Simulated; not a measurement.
## Two runs on ZnO

System: ZnO (P6₃mc, 4 atoms in the cell).
Method of the first run: DFT, PBE0, plane waves, PAW, no spin polarisation.

The structure derives from an entry of the Crystallography Open Database. The geometry comes from this level: r2SCAN. Text and figures count atoms from 1; the logs count them from 0 in places.

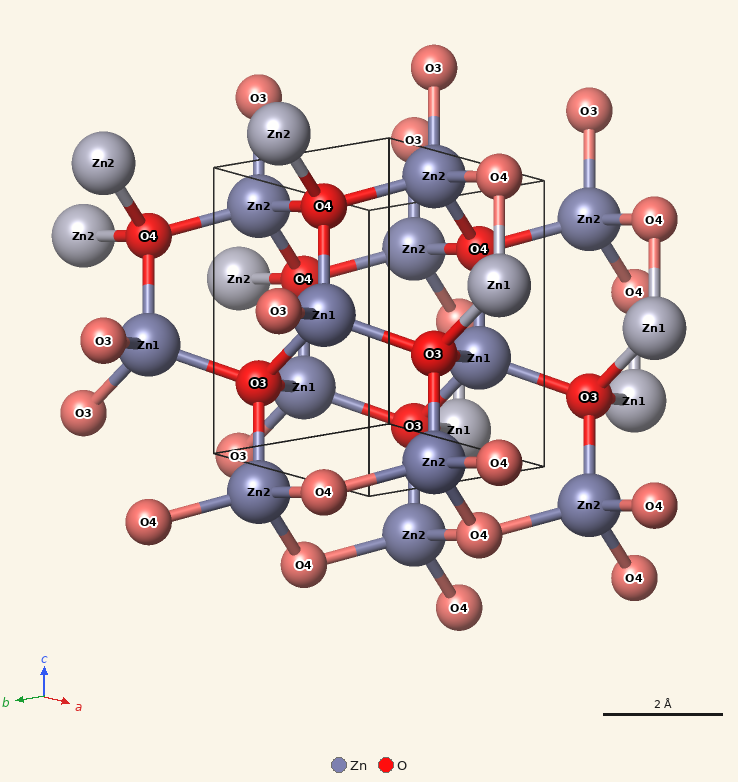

**Figure 1.** The structure (ball-and-stick view of the cell of the calculation, repeated 2 × 2 × 1, seen at an oblique angle; neighbours outside the cell are drawn fainter; atoms are numbered from 1 in the order of the input). Near neighbours in the crystal (not all of them lie inside the picture): Zn has 4 O at 1.97 to 1.98 Å; O has 4 Zn at 1.97 to 1.98 Å.

The input, the first run:
```yaml
crystal:
  lattice:
    - [3.2353520104, 0.0, 0.0]
    - [-1.6176760052, 2.8018970312, 0.0]
    - [0.0, 0.0, 5.2109135507]
  atoms:
    - { symbol: Zn, position: [0.3333333333, 0.6666666667, 0.4996551295] }
    - { symbol: Zn, position: [0.6666666667, 0.3333333333, -0.0003448705] }
    - { symbol: O, position: [0.6666666667, 0.3333333333, 0.3793548705] }
    - { symbol: O, position: [0.3333333333, 0.6666666667, 0.8793548705] }
kpoints:
  mp_grid: { grid: [6, 6, 4] }
  band_path:
    path:
      - [0.0, 0.0, 0.0]
      - [0.5, 0.0, 0.0]
      - [0.3333333333, 0.3333333333, 0.0]
      - [0.0, 0.0, 0.5]
      - [0.5, 0.0, 0.5]
      - [0.3333333333, 0.3333333333, 0.5]
    npoints: 1
hamiltonian:
  xc: pbe0
scf:
  occupations: { method: fixed }
  n_extra_bands: 5
output:
  forces: true
  stress: true
  eigenvalues: true
  write_density: true
  write_potential: true
  elf: true
  volumetric_format: npy
```

Command:
```bash
dft run input.yaml --threads 2 --pin off --max-ram 4608MiB --backend cpu --events-out ev --progress --plain --runs-dir out
```

Hardware: 2 threads of Arm Neoverse V2, 128 GiB of memory available, shared host.

Output, shortened to warnings, some set-up lines, iterations and results (the first run):
```
Warning: output.stress: scf.convergence.dr2_threshold = 1e-7 eV (the SCF's general default) is looser than the 4e-10 eV advised for a printed stress (1e-10 eV for each atom of the cell: 4). What an SCF threshold leaves in a stress goes as its square root, and in the free energy as the threshold itself, and one threshold admits the most on a small cell: of the crystals measured, under no hybrid …
Warning: output.stress: scf.exx.energy_threshold = 1e-6 eV is looser than the 4e-8 eV advised for a stress under a hybrid functional (1e-8 eV for each atom of the cell: 4). Every SCF of the exchange loop can meet its threshold on dr2 while the loop round them stops early: no threshold on dr2 bounds what that leaves in the stress. Set scf.exx.energy_threshold to 4e-8 eV or tighter. The threshold …
Basis set: ecut = 420 eV, 941 PW (Γ), exchange–correlation on 48×48×72 points (8 copies of the dense FFT grid, shifted against one another)
Symmetry: 12 space group operations
k-points: 21 of 144 (time reversal used)
Initial density: superposition of atomic densities (neutral atoms: chi_scale 0, normalization atom), corrected by the library's trained network
[...]
SCF iter   1: F=—  HF=-7773.663504 eV  |F-HF|=—  |Δ(HF+E_count)|=         —  Δρ=2.14e-3  dr2=1.14e-3  ethr=1.77e-3  ⟨swp⟩=8.7  Hψ=2425  notcnv=0
SCF iter   2: F=—  HF=-7773.663850 eV  |F-HF|=—  |Δ(HF+E_count)|=   3.45e-4  Δρ=1.26e-3  dr2=4.12e-4  ethr=3.16e-6  ⟨swp⟩=4.4  Hψ=1971  notcnv=0
SCF iter   3: F=-7773.663741 eV  HF=-7773.663676 eV  |F-HF|=6.51e-5  |Δ(HF+E_count)|=   1.74e-4  Δρ=2.88e-4  dr2=1.20e-5  ethr=3.30e-8  ⟨swp⟩=2.3  Hψ=2576  notcnv=0
SCF 1 stopped early in 3 iterations: F = -7773.663741 eV  dr2 = 1.20e-5
SCF iter   1: F=—  HF=-7773.757803 eV  |F-HF|=—  |Δ(HF+E_count)|=         —  Δρ=2.46e-2  dr2=1.56e-1  ethr=3.33e-7  ⟨swp⟩=7.4  Hψ=2834  notcnv=0
[... 9 lines ...]
SCF iter   3: F=—  HF=-7773.730915 eV  |F-HF|=—  |Δ(HF+E_count)|=   1.60e-6  Δρ=1.96e-5  dr2=1.31e-7  ethr=2.69e-10  ⟨swp⟩=4.4  Hψ=1994  notcnv=0
SCF iter   4: F=—  HF=-7773.730915 eV  |F-HF|=—  |Δ(HF+E_count)|=   6.18e-8  Δρ=3.29e-6  dr2=8.04e-9  ethr=2.67e-10  ⟨swp⟩=3.7  Hψ=1503  notcnv=0
SCF iter   5: F=—  HF=-7773.730915 eV  |F-HF|=—  |Δ(HF+E_count)|=   3.78e-8  Δρ=4.47e-6  dr2=5.71e-9  ethr=6.70e-12  ⟨swp⟩=4.8  Hψ=1666  notcnv=0  defer=1
SCF iter   6: F=-7773.730915 eV  HF=-7773.730915 eV  |F-HF|=8.73e-11  |Δ(HF+E_count)|=   2.14e-9  Δρ=5.53e-7  dr2=1.49e-10  ethr=6.70e-12  ⟨swp⟩=4.0  Hψ=1633  notcnv=0
SCF 3 converged in 6 iterations: F = -7773.730915 eV  dr2 = 1.49e-10
  Residual-converged pass: ⟨swp⟩=2.0  Hψ=889  notcnv=0  max |occ|·‖R‖ = 4.1e-7 eV (tolerance 5.3e-7 eV)  dr2=1.49e-10  dr2_onsite=6.07e-11  max |Δocc| = 0.0e0
hybrid outer 2: dexx = +1.673e-6 eV, tail = 3.58e-8 eV, Δε = 5.25e-3 eV (about 1.32e-4 eV left of the loop's levels), ΔF = 8.72e-4 eV/Å (tail 3.11e-4)
NSCF: frozen V_eff on 6 k-points
hybrid SCF converged: 2 outer / 13 inner (+3 warm-up), last move |dexx| = 1.67e-6 eV, tail = 3.58e-8 eV
Stability not checked: this state was not tested for a lower state beside it, because the functional holds exact exchange (a hybrid, or Hartree-Fock), whose exchange loop this test does not read (fock_operator; see scf.lower_state_search)
Free energy (F): -7773.730915 eV
Frozen-core exchange: fock
Harris-Foulkes:  -7773.730915 eV  (|F-HF|=8.73e-11)
Internal energy: -7773.730915 eV  (E = F + TS)
E sigma→0 (E₀):  -7773.730915 eV
Fermi energy:    5.657185 eV
--- Per-component energies (eV) ---
  E_band       = -20.256328
  E_kinetic    = 613.634970
  E_local      = -4012.012575  (includes V_loc(G=0)·N_el)
  E_nonlocal   = 1341.965777
  E_hartree    = 1659.725799
  E_xc         = -322.551643
  E_vxc        = -223.429493  (∫ρ·V_xc dr)
  E_exx        = -137.753315  (= α·E_x^exact, valence–valence)
  E_paw        = -3947.589647  (= ΣΔE_a)
  E_vpaw       = -784.363811  (= ΣTr[D̂ρ^β])
  E_aug_tail   = 0.004163  (compensation charges beyond the density's cutoff)
  E_ewald      = -2970.264469
  E_core_change = 1.110025  (= ΣΔE_core)
  E_smearing   = -0.000000  (= −TS)
  E_closure    = -0.000000  (closes the sum)
  Σ components = -7773.730915   (vs F -7773.730915, Δ=0.00e0)
--- Forces (eV/Å), atoms counted from 1 ---
  atom   1  Zn     0.00000000    -0.00000000    -0.00687843
  atom   2  Zn     0.00000000     0.00000000    -0.00687843
  atom   3  O      0.00000000    -0.00000000     0.00685326
  atom   4  O      0.00000000     0.00000000     0.00685326
  max |Σ_I F_I| component: 5.03e-5 eV/Å
--- Stress (GPa, compression-positive) ---
        1.495603      -0.000000       0.000000
       -0.000000       1.495603      -0.000000
        0.000000       0.000000       1.296022
  P = ⅓ Tr σ = 1.4291 GPa (14.291 kbar)
```

The input of the second run differs as follows (lines with − go, lines with + come):
```diff
-  mp_grid: { grid: [6, 6, 4] }
+  mp_grid: { grid: [12, 12, 6] }
-  xc: pbe0
+  xc: r2scan
```

What does this change do to the results?

The total energies belong to different methods, so their difference says nothing on which is more stable or more accurate. The gap on the mesh goes from 3.22 to 1.24 eV. The pressure goes from 1.43 to 0.00 GPa. The functional changes from PBE0 to r2SCAN. The SCF takes 8 iterations against 16. The default cutoff goes from 420 to 500 eV with the change. The irreducible k-points go from 21 to 76. The plane waves at Γ go from 941 to 1165. On the same kind of shared host the second run took about 0.21 times as long.

Output, shortened to warnings, some set-up lines, iterations and results (the second run):
```
Basis set: ecut = 500 eV, 1165 PW (Γ), exchange–correlation on 96×96×160 points (64 copies of the dense FFT grid, shifted against one another)
Symmetry: 12 space group operations
k-points: 76 of 864 (time reversal used)
Initial density: superposition of atomic densities (neutral atoms: chi_scale 0, normalization atom), corrected by the library's trained network
[...]
SCF iter   1: F=—  HF=-7789.832098 eV  |F-HF|=—  |Δ(HF+E_count)|=         —  Δρ=2.03e-2  dr2=9.46e-2  dr2_τ=1.00e-1  ethr=1.77e-3  ⟨swp⟩=4.9  Hψ=6802  notcnv=0  defer=217
SCF iter   2: F=—  HF=-7789.856596 eV  |F-HF|=—  |Δ(HF+E_count)|=   2.45e-2  Δρ=4.90e-3  dr2=9.20e-3  dr2_τ=6.73e-4  ethr=2.63e-4  ⟨swp⟩=2.2  Hψ=3760  notcnv=0  defer=212
SCF iter   3: F=—  HF=-7789.854011 eV  |F-HF|=—  |Δ(HF+E_count)|=   2.59e-3  Δρ=4.75e-3  dr2=5.29e-3  dr2_τ=2.13e-4  ethr=2.56e-5  ⟨swp⟩=2.0  Hψ=3044  notcnv=0  defer=224
SCF iter   4: F=—  HF=-7789.852856 eV  |F-HF|=—  |Δ(HF+E_count)|=   1.15e-3  Δρ=5.39e-4  dr2=1.10e-4  dr2_τ=2.73e-5  ethr=1.47e-5  ⟨swp⟩=3.0  Hψ=3012  notcnv=0  defer=225
SCF iter   5: F=—  HF=-7789.852927 eV  |F-HF|=—  |Δ(HF+E_count)|=   7.10e-5  Δρ=2.88e-4  dr2=2.22e-5  dr2_τ=1.96e-6  ethr=3.05e-7  ⟨swp⟩=2.5  Hψ=3034  notcnv=0  defer=140
SCF iter   6: F=—  HF=-7789.852949 eV  |F-HF|=—  |Δ(HF+E_count)|=   2.22e-5  Δρ=4.50e-5  dr2=1.17e-6  dr2_τ=1.95e-8  ethr=6.16e-8  ⟨swp⟩=2.0  Hψ=2666  notcnv=0  defer=76
SCF iter   7: F=—  HF=-7789.852950 eV  |F-HF|=—  |Δ(HF+E_count)|=   3.96e-7  Δρ=1.64e-5  dr2=1.07e-7  dr2_τ=7.66e-9  ethr=3.26e-9  ⟨swp⟩=2.1  Hψ=2880  notcnv=0  defer=76
SCF iter   8: F=-7789.852950 eV  HF=-7789.852950 eV  |F-HF|=3.92e-8  |Δ(HF+E_count)|=   2.15e-8  Δρ=1.07e-5  dr2=5.24e-8  dr2_τ=4.04e-9  ethr=2.78e-10  ⟨swp⟩=12.0  Hψ=12804  …
SCF 1 converged in 8 iterations: F = -7789.852950 eV  dr2 = 5.24e-8
NSCF: frozen V_eff on 6 k-points
SCF converged after 8 iterations
Free energy (F): -7789.852950 eV
Harris-Foulkes:  -7789.852950 eV  (|F-HF|=3.92e-8)
Internal energy: -7789.852950 eV  (E = F + TS)
E sigma→0 (E₀):  -7789.852950 eV
Fermi energy:    6.968901 eV
--- Per-component energies (eV) ---
  E_band       = 49.654276
  E_kinetic    = 612.818120
  E_local      = -4005.934532  (includes V_loc(G=0)·N_el)
  E_nonlocal   = 1342.601506
  E_hartree    = 1653.186834
  E_xc         = -392.762955
  E_vxc        = -315.765655  (∫ρ·V_xc dr)
  E_paw        = -4029.070198  (= ΣΔE_a)
  E_vpaw       = -909.579616  (= ΣTr[D̂ρ^β])
  E_aug_tail   = 0.001863  (compensation charges beyond the density's cutoff)
  E_vtau       = 19.147129  (kinetic-family band-sum trace: ∫τ·v_τ [+ j·A + Jᵃ·Aᵃ] dr)
  E_ewald      = -2970.264469
  E_core_change = -0.429119  (= ΣΔE_core)
  E_smearing   = -0.000000  (= −TS)
  E_closure    = 0.000000  (closes the sum)
  Σ components = -7789.852950   (vs F -7789.852950, Δ=0.00e0)
--- Forces (eV/Å), atoms counted from 1 ---
  atom   1  Zn     0.00000000    -0.00000000     0.00127529
  atom   2  Zn    -0.00000000     0.00000000     0.00127529
  atom   3  O      0.00000000    -0.00000000    -0.00114927
  atom   4  O     -0.00000000     0.00000000    -0.00114927
  max |Σ_I F_I| component: 2.52e-4 eV/Å
--- Stress (GPa, compression-positive) ---
       -0.000988       0.000000       0.000000
        0.000000      -0.000988      -0.000000
        0.000000      -0.000000       0.000645
  P = ⅓ Tr σ = -0.0004 GPa (-0.004 kbar)
```

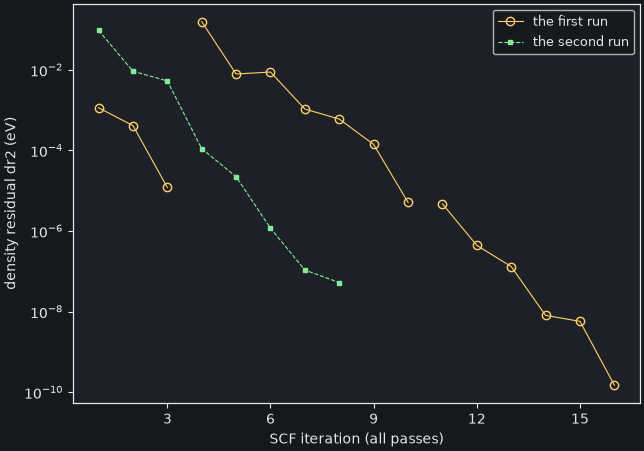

**Figure 2.** Convergence of the two runs: density residual dr2 against the SCF iteration. A break in a curve parts two SCF passes. The first run takes 16 iterations in all, and the second run takes 8.

The two runs side by side:

| quantity | the first run | the second run |
| --- | --- | --- |
| outcome | converged | converged |
| free energy per atom (eV) | −1943.4327 | −1947.4632 |
| gap on the mesh (eV) | 3.22 | 1.24 |
| pressure (GPa) | 1.43 | 0.00 |
| largest force (eV/Å) | 0.007 | 0.001 |
| SCF iterations | 16 | 8 |
| irreducible k-points | 21 | 76 |
| plane waves at Γ | 941 | 1165 |
| wall time (shared host) | 62 s | 13 s |

For the first run: Warnings: the exchange loop's threshold is looser than advised for the stress; the SCF threshold is looser than advised for the printed stress.
